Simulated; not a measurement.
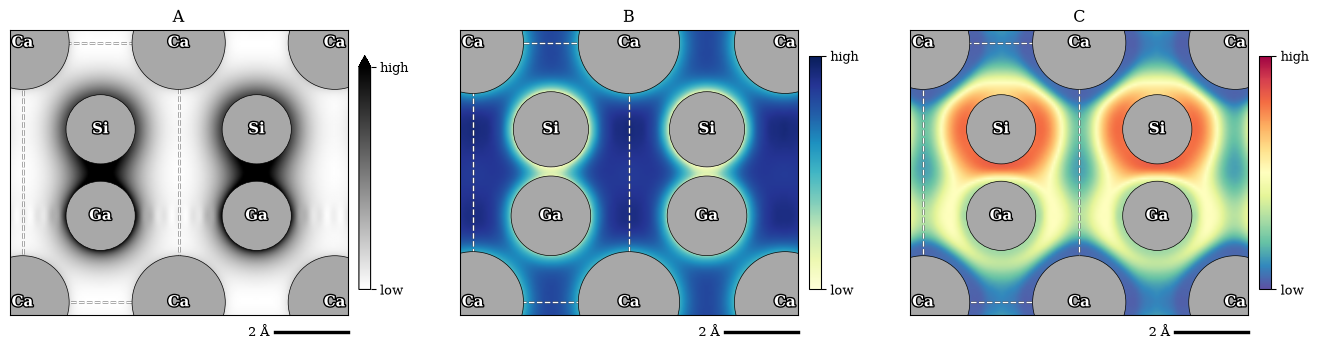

CaGaSi: 3 fields on the (110) plane of the conventional cell, with unlabelled colour scales. Grey discs cover the atomic cores.

Space group P-6m2; a cell that goes back to a database of computed crystals (as listed there, or changed since), not necessarily the ambient phase; computed without spin polarisation.

The calculation used DFT PBEsol, scalar-relativistic, plane waves, PAW.

### Which field does each panel show? The fields are: electron localisation function, electrostatic potential energy of an electron and valence pseudo-density.

Panel A: valence pseudo-density. Panel B: electrostatic potential energy of an electron (low next to the atoms, rising into the space between them). Panel C: electron localisation function. From the grid: Ga–Si (2.37 Å): ρ at the midpoint is about 0.47 e/Å³; the ELF peaks at about 0.85 in the valence shell of Si, 0.9 Å from its nucleus, and is about 0.70 at the midpoint. Ca–Ga (3.19 Å): ρ at the midpoint is about 0.11 e/Å³; the ELF is about 0.20 at the midpoint and 0.05 at its lowest between the atoms; no shared electron pair shows on this line.

Cost: the PBEsol cell relaxation behind this (3 atoms in its input) took 1.9 min of wall time on one thread of Arm Neoverse N1, with a peak memory of 0.47 GiB. Launch command: `dft run input.yaml --threads 1 --pin off --max-ram 3072MiB --backend cpu --events-out ev --progress --plain --runs-dir out`. The host was shared with other jobs. The program was a development build.
